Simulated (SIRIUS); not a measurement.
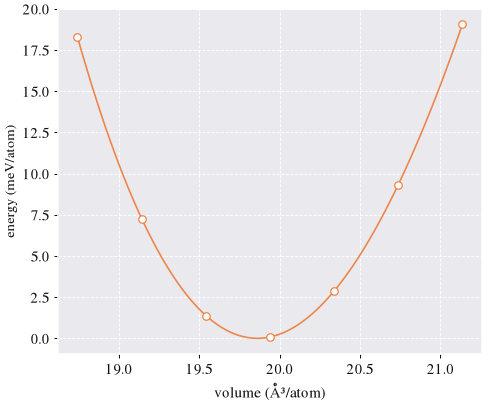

The picture above shows the energy against volume for PbO, space group P4/nmm (No. 129).

Structure:
```yaml
crystal:
  lattice:
    - [3.99000, 0.00000, 0.00000]
    - [0.00000, 3.99000, 0.00000]
    - [0.00000, 0.00000, 5.01000]
  atoms:
    - { symbol: Pb, position: [0.50000, 0.00000, 0.76000] }
    - { symbol: Pb, position: [0.00000, 0.50000, 0.24000] }
    - { symbol: O, position: [0.50000, 0.50000, 0.00000] }
    - { symbol: O, position: [0.00000, 0.00000, 0.00000] }
```

Calculation (SIRIUS 7.12.0): plane-wave DFT, no spin polarisation; energies at scaled volumes of the given cell, shape and fractions fixed, counted from the fit's minimum, third-order Birch-Murnaghan fit. Level: PBEsol.

- k mesh: 7×7×6
- occupations: Fermi–Dirac
- smearing width: 0.05 eV
- potentials: dojo sr pbesol 0.4.1 standard
- wave cutoff: 1152 eV
- density cutoff: 4606 eV

This calculation gives: equilibrium volume 19.86 Å³/atom and bulk modulus 83.7 GPa.

Now Pb is replaced by Sn on all its sites, which gives SnO in the same structure. Predict the effect.

The equilibrium volume falls from 19.86 to 17.77 Å³/atom (−11 %) and the bulk modulus rises from 83.7 to 94.5 GPa (+13 %).

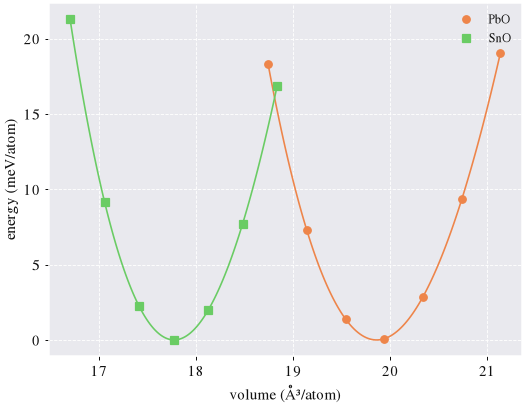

The two results together.

For PbO, limits of the calculation: spin-orbit coupling left out, heavy elements; the atomic fractions, and in a volume scan the shape, are frozen while scaling, which makes layered, chain and framework solids too stiff.

For SnO, limits of the calculation: the atomic fractions, and in a volume scan the shape, are frozen while scaling, which makes layered, chain and framework solids too stiff.

V0 and the bulk modulus come from third-order Birch–Murnaghan fits.

Timing: of two timed runs behind this (PBEsol equation of state; inputs of 4 atoms), the shorter took 5 min of wall time and the longer 5.4 min, on 4 threads of Intel Xeon 6975P-C (Granite Rapids) or Intel Xeon Platinum 8488C (Sapphire Rapids). The hosts were shared, so the times are rough.
